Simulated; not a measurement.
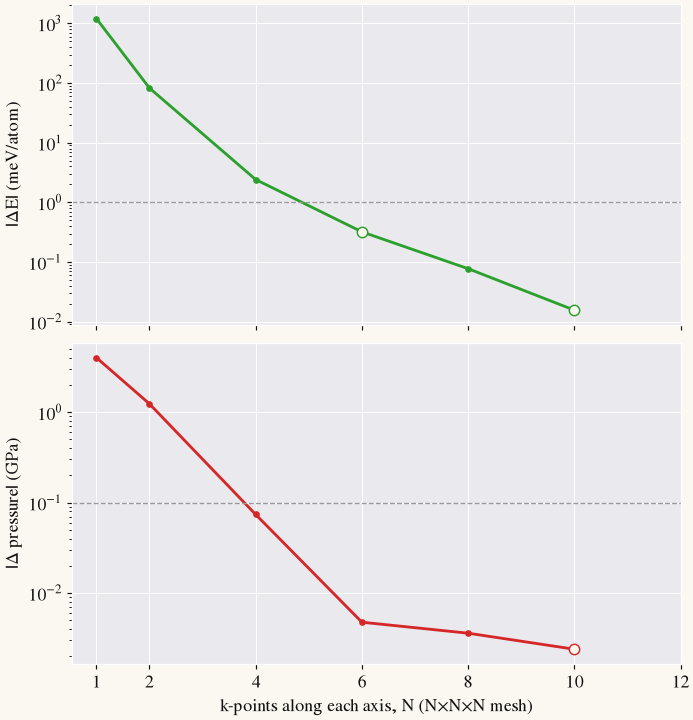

Scan of the k-point mesh.
Ti₃AlC (Pm-3m, 5 atoms in the cell); DFT PBE, scalar-relativistic, plane waves, PAW; cutoff 420 eV, Gaussian smearing of 0.1 eV.
ΔE is the free energy less its value at the densest setting, 12×12×12.
Dashed lines or grey bands mark the tolerance: 1 meV/atom and 0.1 GPa.
On logarithmic panels, open markers lie below the reference value and filled ones above.

### From which setting is the free energy converged to 1 meV/atom?

The free energy is within 1 meV/atom of the densest setting's value from 6×6×6 on. It is off by 1200 meV/atom at 1×1×1, 83 meV/atom at 2×2×2 and 2.4 meV/atom at 4×4×4. The system is metallic at this level.

### How does the pressure behave (tolerance 0.1 GPa)?

The pressure is within 0.1 GPa of the densest setting's value from 4×4×4 on. It is off by 4 GPa at 1×1×1 and 1.2 GPa at 2×2×2.

Time and hardware: 7 timed runs behind this (PBE single point; inputs of 5 atoms) took 0.89 to 6.9 s of wall time each (median 2.3 s), on one thread of Arm Neoverse V1 or Intel Xeon at 2.7 GHz. The hosts were shared, so the times are rough. The program was a development build.
